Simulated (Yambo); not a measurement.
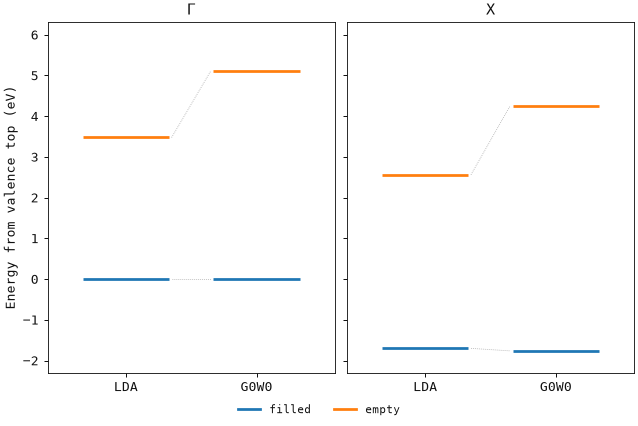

Levels at Γ and X in LDA and in G0W0, each set counted from its own valence top. Only the states that were corrected are drawn, so degenerate partners can be missing.

System: rocksalt MgS, space group Fm-3m, 2 atoms in the primitive cell; cubic a = 5.203 Å. Starting point: LDA, PseudoDojo 0.4.1 SR LDA standard, no spin polarisation, no spin-orbit coupling, 6×6×6 k mesh, 1143 eV cutoff, fixed occupations (Yambo 5.3.0). Many-body step: G0W0 with frequency dependence of W plasmon pole, bands in the response 158, bands in the self-energy 158, cutoff of the response matrix 6 Ry and cutoff of exchange and Vxc 84 Ry.

Question: What does G0W0 do to the gap?

Answer: Over the k points that were corrected, the smallest gap goes from 2.56 eV in LDA (Γ to X) to 4.26 eV in G0W0 (Γ to X), a change of +1.70 eV (+66 %).

Question: What are the quasiparticle weights at the band edges?

Answer: The quasiparticle weight (renormalisation factor) lies between 0.78 and 0.82 for the top filled and first empty levels.

Question: Is the correction a rigid shift of the empty levels?

Answer: Counted from the valence top, the lowest empty level moves by +1.63 eV at Γ and +1.70 eV at X: a spread of 0.07 eV on a mean of 1.67 eV, so one scissor shift describes this level well. Only one empty level a point was corrected, so a higher one could drop under them.

```csv
k point,LDA direct gap (eV),G0W0 direct gap (eV)
Γ,3.48,5.11
X,4.26,6.02
```

The k mesh is thin for GW. Bands, cutoffs and mesh are finite, so these values aren't at the basis limit.

A run of the Yambo calculation behind this (2 atoms in its input) needed 11 min of wall time on one thread of Arm Neoverse V2. The host was shared with other jobs, which can slow a run. The ground-state run before it isn't counted.
